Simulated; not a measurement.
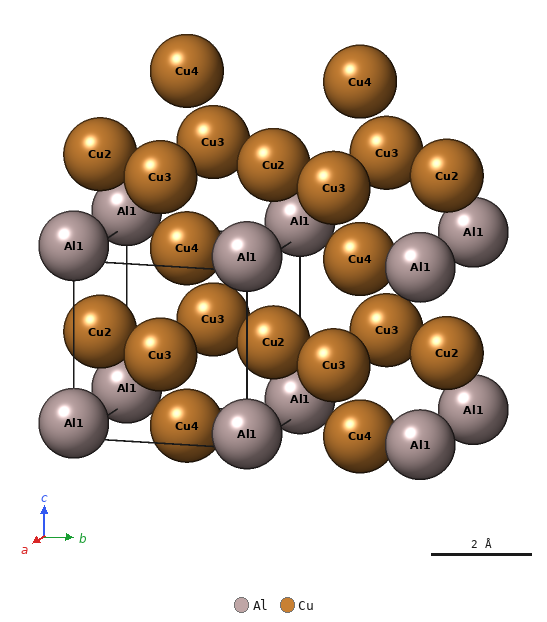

Fig. 1: The structure as given in the input (spheres-only view of the cell of the calculation, set on other vectors, repeated 1 × 2 × 2, seen slightly off an axis; atoms are numbered from 1 in the order of the input). An atom can appear more than once, as a periodic image.

# What a change does: single-point calculation on AlCu3

System: AlCu3 (P4mm, 4 atoms in the cell).
Method of run A: DFT r2SCAN, scalar-relativistic, plane waves, PAW, no spin polarisation.

The structure derives from a Materials Project entry. Text and figures count atoms from 1; the logs count them from 0 in places.

**The input, run A**
```yaml
crystal:
  lattice:
    - [3.641816335, 0.0, 0.0]
    - [0.0, 3.641816335, 0.0]
    - [0.0, 0.0, 3.641816335]
  atoms:
    - { symbol: Al, position: [0.0823764771, 0.0, 0.0] }
    - { symbol: Cu, position: [0.5, 0.5, 0.0] }
    - { symbol: Cu, position: [0.5, 0.0, 0.5] }
    - { symbol: Cu, position: [0.0, 0.5, 0.5] }
basis:
  ecutwfc: 500
kpoints:
  mp_grid: { grid: [14, 14, 14] }
hamiltonian:
  xc: r2scan
scf:
  occupations: { method: gaussian, width: 0.15 }
output:
  forces: true
  stress: true
  eigenvalues: true
```

Launched with:
```bash
dft run input.yaml --threads 1 --pin off --max-ram 2560MiB --backend cpu --events-out ev --progress --plain --runs-dir out
```

Hardware: 1 thread of Arm Neoverse V2, 24 GiB of memory available, shared host.

**Output, shortened to warnings, some set-up lines, iterations and results (run A)**
```
Basis set: ecut = 500 eV, 1237 PW (Γ), exchange–correlation on 108×108×108 points (64 copies of the dense FFT grid, shifted against one another)
Symmetry: 8 space group operations
k-points: 288 of 2744 (time reversal used)
Initial density: superposition of atomic densities (neutral atoms: chi_scale 0, normalization atom), corrected by the library's trained network
[...]
SCF iter   1: F=—  HF=-20434.605381 eV  |F-HF|=—  |Δ(HF+E_count)|=         —  Δρ=3.81e-2  dr2=4.22e-1  dr2_τ=9.40e-3  ethr=1.77e-3  ⟨swp⟩=5.2  Hψ=36403  notcnv=0  defer=39
SCF iter   2: F=—  HF=-20434.584672 eV  |F-HF|=—  |Δ(HF+E_count)|=   2.07e-2  Δρ=1.51e-2  dr2=4.61e-2  dr2_τ=3.71e-3  ethr=7.04e-4  ⟨swp⟩=2.0  Hψ=18712  notcnv=0  defer=398
SCF iter   3: F=—  HF=-20434.551273 eV  |F-HF|=—  |Δ(HF+E_count)|=   3.34e-2  Δρ=8.05e-3  dr2=2.61e-2  dr2_τ=1.21e-4  ethr=7.68e-5  ⟨swp⟩=2.0  Hψ=19435  notcnv=0  defer=398
SCF iter   4: F=—  HF=-20434.544632 eV  |F-HF|=—  |Δ(HF+E_count)|=   6.64e-3  Δρ=1.56e-3  dr2=1.22e-3  dr2_τ=2.27e-5  ethr=4.35e-5  ⟨swp⟩=1.3  Hψ=13139  notcnv=0  defer=398
SCF iter   5: F=—  HF=-20434.545451 eV  |F-HF|=—  |Δ(HF+E_count)|=   8.19e-4  Δρ=3.02e-3  dr2=2.73e-3  dr2_τ=1.58e-5  ethr=2.04e-6  ⟨swp⟩=2.0  Hψ=18288  notcnv=0  defer=397
SCF iter   6: F=—  HF=-20434.545063 eV  |F-HF|=—  |Δ(HF+E_count)|=   3.89e-4  Δρ=5.34e-4  dr2=1.42e-4  dr2_τ=1.44e-6  ethr=2.04e-6  ⟨swp⟩=2.0  Hψ=14789  notcnv=0  defer=397
SCF iter   7: F=—  HF=-20434.545034 eV  |F-HF|=—  |Δ(HF+E_count)|=   2.84e-5  Δρ=2.02e-4  dr2=1.61e-5  dr2_τ=1.04e-7  ethr=2.37e-7  ⟨swp⟩=2.1  Hψ=14939  notcnv=0  defer=397
SCF iter   8: F=—  HF=-20434.545027 eV  |F-HF|=—  |Δ(HF+E_count)|=   7.52e-6  Δρ=3.07e-5  dr2=2.98e-7  dr2_τ=5.19e-9  ethr=2.69e-8  ⟨swp⟩=2.1  Hψ=14329  notcnv=0  defer=397
SCF iter   9: F=-20434.545027 eV  HF=-20434.545027 eV  |F-HF|=5.29e-9  |Δ(HF+E_count)|=   1.05e-7  Δρ=8.77e-6  dr2=3.93e-8  dr2_τ=2.87e-10  ethr=1.67e-10  ⟨swp⟩=8.1  Hψ=45079 …
SCF 1 converged in 9 iterations: F = -20434.545027 eV  dr2 = 3.93e-8
SCF converged after 9 iterations
Free energy (F): -20434.545027 eV
Harris-Foulkes:  -20434.545027 eV  (|F-HF|=5.29e-9)
Internal energy: -20434.532239 eV  (E = F + TS)
E sigma→0 (E₀):  -20434.538633 eV
Entropy (-TS):   -0.012788 eV (-3.197 meV/atom)
Fermi energy:    15.239851 eV
--- Per-component energies (eV) ---
  E_band       = -1239.741696
  E_kinetic    = 925.152078
  E_local      = -13996.993805  (includes V_loc(G=0)·N_el)
  E_nonlocal   = 1190.885350
  E_hartree    = 6245.473160
  E_xc         = -290.484623
  E_vxc        = -409.517583  (∫ρ·V_xc dr)
  E_paw        = -5503.436846  (= ΣΔE_a)
  E_vpaw       = -1469.194028  (= ΣTr[D̂ρ^β])
  E_aug_tail   = 0.000425  (compensation charges beyond the density's cutoff)
  E_vtau       = 28.960082  (kinetic-family band-sum trace: ∫τ·v_τ [+ j·A + Jᵃ·Aᵃ] dr)
  E_ewald      = -9004.164545
  E_core_change = -0.963432  (= ΣΔE_core)
  E_smearing   = -0.012788  (= −TS)
  E_closure    = 0.000000  (closes the sum)
  Σ components = -20434.545027   (vs F -20434.545027, Δ=0.00e0)
--- Forces (eV/Å), atoms counted from 1 ---
  atom   1  Al    -2.32565098     0.00000000     0.00000000
  atom   2  Cu     1.10489107    -0.00000000     0.00000000
  atom   3  Cu     1.10489107     0.00000000     0.00000000
  atom   4  Cu     0.11577491     0.00000000     0.00000000
  max |Σ_I F_I| component: 9.39e-5 eV/Å
--- Stress (GPa, compression-positive) ---
        2.793533       0.000000       0.000000
        0.000000       3.707646       0.000000
        0.000000       0.000000       3.707646
  P = ⅓ Tr σ = 3.4029 GPa (34.029 kbar)
```

Run B used a changed input.

**The two runs side by side**

| quantity | run A | run B |
| --- | --- | --- |
| outcome | converged | converged |
| free energy per atom (eV) | −5108.6363 | −5108.7007 |
| energy per atom, smearing taken to zero (eV) | −5108.6347 | −5108.6990 |
| gap on the mesh (eV) | 0.00 | 0.00 |
| pressure (GPa) | 3.40 | 0.88 |
| largest force (eV/Å) | 2.326 | 1.127 |
| SCF iterations | 9 | 9 |
| irreducible k-points | 288 | 288 |
| plane waves at Γ | 1237 | 1237 |
| wall time (shared host) | 1.8 min | 1.7 min |

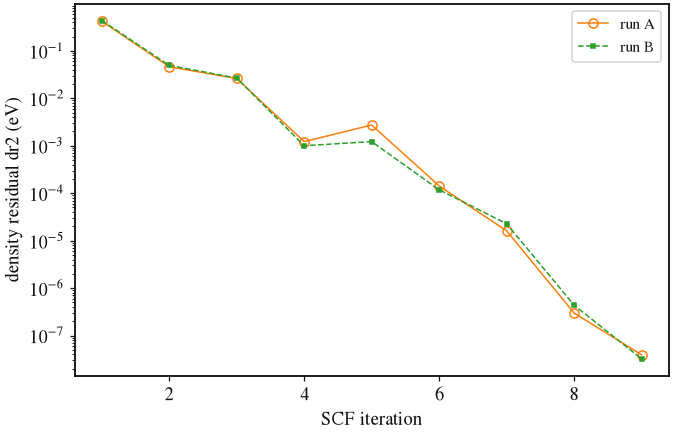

Fig. 2: Convergence of the two runs: density residual dr2 against the SCF iteration. Run A takes 9 iterations in all, and run B takes 9.

Which change of the input explains these differences?

The change (lines with − go, lines with + come):
```diff
-    - { symbol: Al, position: [0.0823764771, 0.0, 0.0] }
+    - { symbol: Al, position: [0.0411882386, 0.0, 0.0] }
```

With the same functional and potentials, run B lies 64.4 meV per atom lower. The pressure goes from 3.40 to 0.88 GPa. The largest force goes from 2.326 to 1.127 eV/Å. The number of SCF iterations is the same.

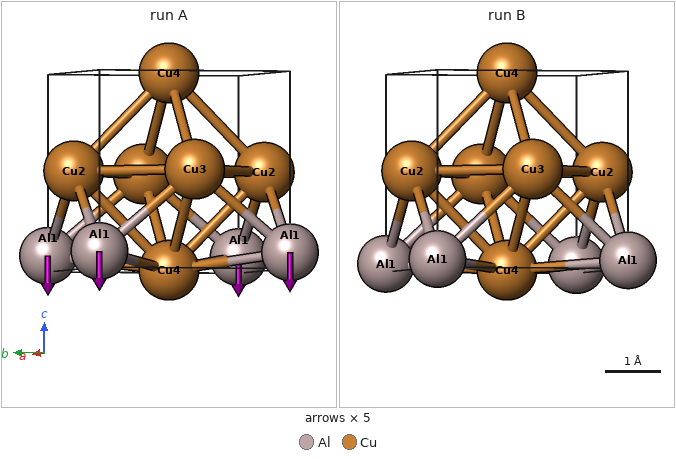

Fig. 3: The two input geometries at one scale (ball-and-stick view of the cell of the calculation, set on other vectors, seen at an oblique angle). The pink arrows on the first give the shifts of the atoms relative to the cell, magnified 5 times. The atom that moves furthest is Al1 (0.15 Å). Cu stays in place. The cell doesn't change. Among the contacts that change: Al1–Cu2 2.795 → 2.683 Å, Al1–Cu4 2.593 → 2.580 Å.

**Output, shortened to warnings, some set-up lines, iterations and results (run B)**
```
Basis set: ecut = 500 eV, 1237 PW (Γ), exchange–correlation on 108×108×108 points (64 copies of the dense FFT grid, shifted against one another)
Symmetry: 8 space group operations
k-points: 288 of 2744 (time reversal used)
Initial density: superposition of atomic densities (neutral atoms: chi_scale 0, normalization atom), corrected by the library's trained network
[...]
SCF iter   1: F=—  HF=-20434.866235 eV  |F-HF|=—  |Δ(HF+E_count)|=         —  Δρ=3.86e-2  dr2=4.35e-1  dr2_τ=8.26e-3  ethr=1.77e-3  ⟨swp⟩=5.2  Hψ=36254  notcnv=0  defer=44
SCF iter   2: F=—  HF=-20434.843848 eV  |F-HF|=—  |Δ(HF+E_count)|=   2.24e-2  Δρ=1.56e-2  dr2=4.93e-2  dr2_τ=3.79e-3  ethr=7.26e-4  ⟨swp⟩=2.0  Hψ=18713  notcnv=0  defer=394
SCF iter   3: F=—  HF=-20434.809016 eV  |F-HF|=—  |Δ(HF+E_count)|=   3.48e-2  Δρ=8.08e-3  dr2=2.67e-2  dr2_τ=1.21e-4  ethr=8.22e-5  ⟨swp⟩=2.0  Hψ=19059  notcnv=0  defer=394
SCF iter   4: F=—  HF=-20434.802173 eV  |F-HF|=—  |Δ(HF+E_count)|=   6.84e-3  Δρ=1.29e-3  dr2=1.00e-3  dr2_τ=2.08e-5  ethr=4.44e-5  ⟨swp⟩=1.3  Hψ=13057  notcnv=0  defer=393
SCF iter   5: F=—  HF=-20434.802879 eV  |F-HF|=—  |Δ(HF+E_count)|=   7.05e-4  Δρ=1.90e-3  dr2=1.22e-3  dr2_τ=7.06e-6  ethr=1.67e-6  ⟨swp⟩=2.0  Hψ=18861  notcnv=0  defer=391
SCF iter   6: F=—  HF=-20434.802666 eV  |F-HF|=—  |Δ(HF+E_count)|=   2.12e-4  Δρ=4.05e-4  dr2=1.18e-4  dr2_τ=1.09e-6  ethr=1.67e-6  ⟨swp⟩=2.0  Hψ=14147  notcnv=0  defer=391
SCF iter   7: F=—  HF=-20434.802642 eV  |F-HF|=—  |Δ(HF+E_count)|=   2.42e-5  Δρ=2.39e-4  dr2=2.27e-5  dr2_τ=9.30e-8  ethr=1.97e-7  ⟨swp⟩=2.0  Hψ=13022  notcnv=0  defer=391
SCF iter   8: F=—  HF=-20434.802632 eV  |F-HF|=—  |Δ(HF+E_count)|=   1.01e-5  Δρ=3.73e-5  dr2=4.36e-7  dr2_τ=5.45e-9  ethr=3.78e-8  ⟨swp⟩=2.0  Hψ=13535  notcnv=0  defer=391
SCF iter   9: F=-20434.802632 eV  HF=-20434.802632 eV  |F-HF|=1.82e-11  |Δ(HF+E_count)|=   9.46e-8  Δρ=7.51e-6  dr2=3.24e-8  dr2_τ=2.28e-10  ethr=1.67e-10  ⟨swp⟩=8.1  …
SCF 1 converged in 9 iterations: F = -20434.802632 eV  dr2 = 3.24e-8
SCF converged after 9 iterations
Free energy (F): -20434.802632 eV
Harris-Foulkes:  -20434.802632 eV  (|F-HF|=1.82e-11)
Internal energy: -20434.789200 eV  (E = F + TS)
E sigma→0 (E₀):  -20434.795916 eV
Entropy (-TS):   -0.013433 eV (-3.358 meV/atom)
Fermi energy:    15.230283 eV
--- Per-component energies (eV) ---
  E_band       = -1237.648042
  E_kinetic    = 924.456793
  E_local      = -13984.538819  (includes V_loc(G=0)·N_el)
  E_nonlocal   = 1190.485757
  E_hartree    = 6240.548153
  E_xc         = -290.281881
  E_vxc        = -409.180693  (∫ρ·V_xc dr)
  E_paw        = -5503.229934  (= ΣΔE_a)
  E_vpaw       = -1468.885801  (= ΣTr[D̂ρ^β])
  E_aug_tail   = 0.000424  (compensation charges beyond the density's cutoff)
  E_vtau       = 28.900227  (kinetic-family band-sum trace: ∫τ·v_τ [+ j·A + Jᵃ·Aᵃ] dr)
  E_ewald      = -9011.266260
  E_core_change = -0.963432  (= ΣΔE_core)
  E_smearing   = -0.013433  (= −TS)
  E_closure    = -0.000000  (closes the sum)
  Σ components = -20434.802632   (vs F -20434.802632, Δ=0.00e0)
--- Forces (eV/Å), atoms counted from 1 ---
  atom   1  Al    -1.12661632     0.00000000     0.00000000
  atom   2  Cu     0.53439795     0.00000000     0.00000000
  atom   3  Cu     0.53439795    -0.00000000     0.00000000
  atom   4  Cu     0.05776322     0.00000000     0.00000000
  max |Σ_I F_I| component: 5.72e-5 eV/Å
--- Stress (GPa, compression-positive) ---
        0.761991      -0.000000       0.000000
        0.000000       0.933070       0.000000
        0.000000       0.000000       0.933070
  P = ⅓ Tr σ = 0.8760 GPa (8.760 kbar)
```
